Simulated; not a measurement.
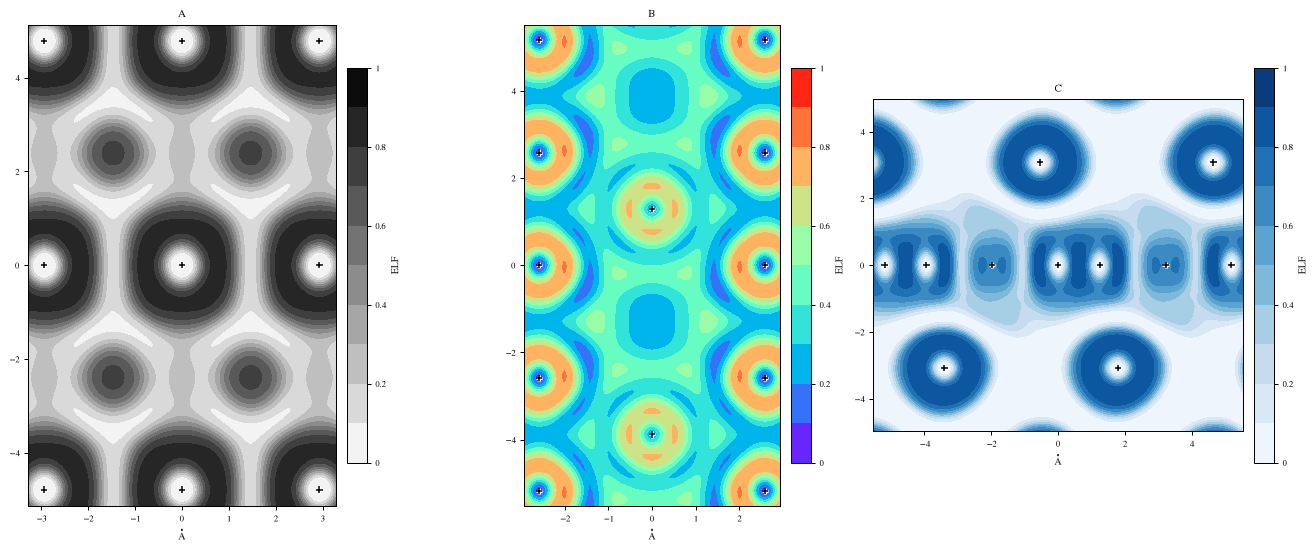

The ELF of 3 systems, each on a plane through atoms (crosses mark nuclei in the plane).

Computed with DFT, PAW plane waves, r2SCAN.

System 1: Rb2PtC2, the (110) plane of the conventional cell. Space group P-3m1; not relaxed (largest force 1.0 eV/Å).

```
C Pt Rb
1.0
     5.33723    0.00000    0.00000
    -2.66862    4.62218    0.00000
     0.00000    0.00000    5.19378
C Pt Rb
2 1 2
Direct
  0.00000 0.00000 0.37940
  0.00000 0.00000 0.62060
  0.00000 0.00000 0.00000
  0.33333 0.66667 0.27580
  0.66667 0.33333 0.72420
```

System 2: Zr2S, the (11̄0) plane of the conventional cell. Space group I4/mcm; built by placing these elements on a known structure type; not relaxed (largest force 0.4 eV/Å); computed pressure about −16 GPa in this cell.

```
Zr S
1.0
     6.76539    0.00000    0.00000
     0.00000    6.76539    0.00000
     0.00000    0.00000    5.86603
Zr S
8 4
Cartesian
  1.1528 4.5355 0.0000
  4.5355 1.1528 2.9330
  2.2299 1.1528 0.0000
  5.6126 4.5355 2.9330
  5.6126 2.2299 0.0000
  2.2299 5.6126 2.9330
  1.1528 2.2299 2.9330
  4.5355 5.6126 0.0000
  0.0000 0.0000 1.4665
  3.3827 3.3827 4.3995
  0.0000 0.0000 4.3995
  3.3827 3.3827 1.4665
```

System 3: Nb3Os, the (001) plane of the conventional cell. Space group Pm-3n; computed pressure about −3 GPa in this cell; computed without spin polarisation.

Question: Which map belongs to which system?

Answer: Panel A is system 2, Zr2S: the plane holds S. Panel B is system 3, Nb3Os: the plane holds Nb and Os. Nb–Nb (2.59 Å): the ELF is about 0.30 at the midpoint (no shared electron pair shows on this line). Panel C is system 1, Rb2PtC2: the plane holds C, Pt and Rb. C–C (1.25 Å): the ELF peaks at about 0.90 between the atoms.

Cost: 3 timed runs behind this (inputs of 5 to 8 atoms) needed 61 to 79 s of wall time each, on one thread of Intel Xeon Platinum 8488C (Sapphire Rapids), where recorded. Some hosts were shared, and the program was a development build.
